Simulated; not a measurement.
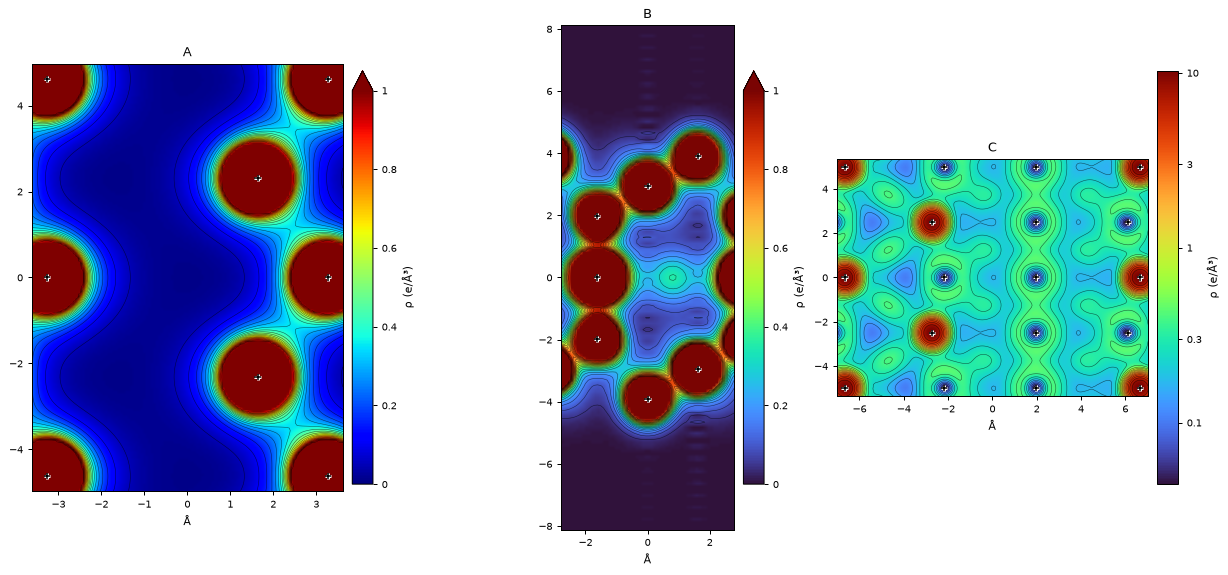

The valence electron density of 3 systems, each on a plane through atoms (crosses mark nuclei in the plane).

Method: DFT PBEsol, scalar-relativistic, plane waves, PAW.

System 1: Co2PtO4 (slab), the (110) plane of the calculation cell, a cut from vacuum to vacuum. Not relaxed (largest force 1.6 eV/Å); computed without spin polarisation.

```yaml
crystal:
  lattice:
    - [2.81018, 0.00000, 0.00000]
    - [-1.40509, 2.43369, 0.00000]
    - [0.00000, 0.00000, 22.82532]
  atoms:
    - { symbol: O, position: [0.00000, 0.00000, 0.32858] }
    - { symbol: Co, position: [0.33333, 0.66667, 0.37078] }
    - { symbol: O, position: [0.66667, 0.33333, 0.41298] }
    - { symbol: Pt, position: [0.66667, 0.33333, 0.50000] }
    - { symbol: O, position: [0.66667, 0.33333, 0.58702] }
    - { symbol: Co, position: [0.00000, 0.00000, 0.62922] }
    - { symbol: O, position: [0.33333, 0.66667, 0.67142] }
```

System 2: TiSi2, the (101) plane of the conventional cell. Space group Cmcm; a cell that goes back to a database of computed crystals (as listed there, or changed since), not necessarily the ambient phase; computed without spin polarisation.

```
CELL_PARAMETERS angstrom
3.51705 0.00000 0.00000
0.00000 13.34825 0.00000
0.00000 0.00000 3.55562
ATOMIC_POSITIONS crystal
Ti 0.00000 0.10248 0.75000
Ti 0.50000 0.60248 0.75000
Ti 0.00000 0.89752 0.25000
Ti 0.50000 0.39752 0.25000
Si 0.00000 0.44001 0.75000
Si 0.50000 0.94001 0.75000
Si 0.00000 0.55999 0.25000
Si 0.50000 0.05999 0.25000
Si 0.00000 0.75028 0.75000
Si 0.50000 0.25028 0.75000
Si 0.00000 0.24972 0.25000
Si 0.50000 0.74972 0.25000
```

System 3: Sn, the (110) plane of the conventional cell. Space group Fd-3m.

```
Sn
1.0
     6.54156    0.00000    0.00000
     0.00000    6.54156    0.00000
     0.00000    0.00000    6.54156
Sn
8
Direct
  0.00000 0.00000 0.00000
  0.50000 0.50000 0.00000
  0.50000 0.00000 0.50000
  0.00000 0.50000 0.50000
  0.25000 0.25000 0.25000
  0.75000 0.75000 0.25000
  0.75000 0.25000 0.75000
  0.25000 0.75000 0.75000
```

> Which map belongs to which system?

Panel A is system 3, Sn: the plane holds Sn. Sn–Sn (2.83 Å): ρ at the midpoint is about 0.35 e/Å³. Panel B is system 1, Co2PtO4: the plane holds O, Co and Pt. Co–O (1.89 Å): ρ at the midpoint is about 0.77 e/Å³. Panel C is system 2, TiSi2: the plane holds Ti and Si. Ti–Si (2.56 Å): ρ is about 0.32 e/Å³ halfway.

Wall-clock times: PBEsol single point (7 atoms), 18 s; PBEsol cell relaxation (2 runs, 2 to 6 atoms), 22 to 94 s each. They ran on one thread of various AMD EPYC and Intel Xeon processors. Launch command: `dft run input.yaml --threads 1 --pin off --max-ram 2560MiB --backend cpu --events-out ev --progress --plain --runs-dir out`. This isn't a like-for-like benchmark. The hosts were shared, so the times are rough. The program was a development build.
